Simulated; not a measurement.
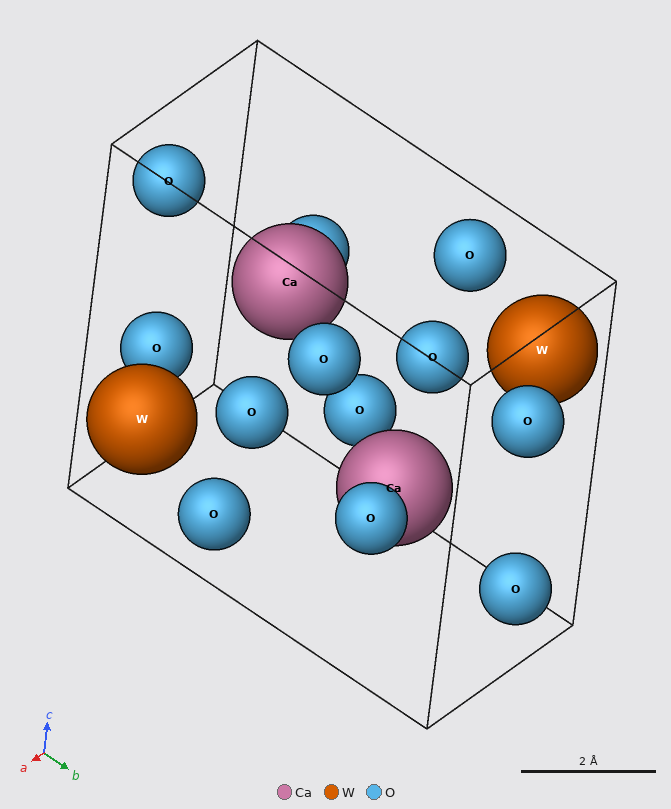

The image is a spheres-only drawing of a crystal, viewed slightly off an axis. Atoms at the boundary of the simulation cell (the box) are drawn once for each face, edge or corner they touch.

This input was run:
```yaml
crystal:
  lattice:
    - [3.7064506347, -5.6703556839, -0.0480749091]
    - [3.7064506347, 5.6703556839, -0.0480749091]
    - [-3.657855285, 0.0, 3.7553518002]
  atoms:
    - { symbol: Ca, position: [0.6250220701, 0.3749779299, 0.75] }
    - { symbol: Ca, position: [0.3749779299, 0.6250220701, 0.25] }
    - { symbol: W, position: [0.1249371495, 0.8750628505, 0.75] }
    - { symbol: W, position: [0.8750628505, 0.1249371495, 0.25] }
    - { symbol: O, position: [0.9424236133, 0.3644286134, 0.1621409442] }
    - { symbol: O, position: [0.6355713866, 0.0575763867, 0.3378590558] }
    - { symbol: O, position: [0.0575763867, 0.6355713866, 0.8378590558] }
    - { symbol: O, position: [0.3644286134, 0.9424236133, 0.6621409442] }
    - { symbol: O, position: [0.2802748935, 0.2023683786, 0.1448380381] }
    - { symbol: O, position: [0.7976316214, 0.7197251065, 0.3551619619] }
    - { symbol: O, position: [0.7197251065, 0.7976316214, 0.8551619619] }
    - { symbol: O, position: [0.2023683786, 0.2802748935, 0.6448380381] }
kpoints:
  mp_grid: { grid: [6, 6, 8] }
  band_path:
    path:
      - [[0.0, 0.0, 0.0], [7.944042446758e-20, 1.248839888606e-17, 0.5], [-0.2502628393051, 0.2502628393051, 0.5]]
      - [[-0.7497371606949, -0.2502628393051, 0.5], [-0.5, -0.5, 0.5], [0.0, 0.0, 0.0], [-0.5, 0.5, -7.311327145389e-19]]
      - [[-0.5, -2.354320563761e-17, 0.5], [0.0, 0.0, 0.0], [-0.5, -2.456327610992e-17, 1.689504144235e-16]]
    npoints: 10
hamiltonian:
  xc: pbe
scf:
  occupations: { method: fermi_dirac, width: 0.02 }
  n_extra_bands: 7
output:
  forces: true
  stress: true
  eigenvalues: true
  write_density: true
  write_potential: true
  elf: true
  volumetric_format: npy
```
Run as:
```sh
dft run input.yaml --threads 4 --pin off --max-ram 7372MiB --backend cpu --events-out ev --progress --plain --runs-dir out
```

Results below were computed with DFT, PBE, plane waves, PAW; the settings were E_cut = 420 eV, a 6×6×8 mesh of k-points, Fermi-Dirac smearing of 0.02 eV, no spin polarisation.

**What is the electronic character?**

An insulator at this level, with a gap of 4.20 eV, direct.

**What is the pressure at this volume?**

The computed pressure is 5.0 GPa (compressed: it would expand).

The initial geometry was a structure listed in the Materials Project. Earlier steps of the study may have refined or changed the cell and positions. The program was used for an electronic-structure calculation on it.

At this level of theory the cell isn't at rest (compressed, at 5 GPa), so its distances can differ from those at equilibrium, the more so the softer the solid.

The PBE band structure behind this (12 atoms in its input) took 7.6 s of wall time on 4 threads of AMD EPYC 9R45 (Zen 5), with a peak memory of 0.96 GiB. The host was shared, and the program was a development build.
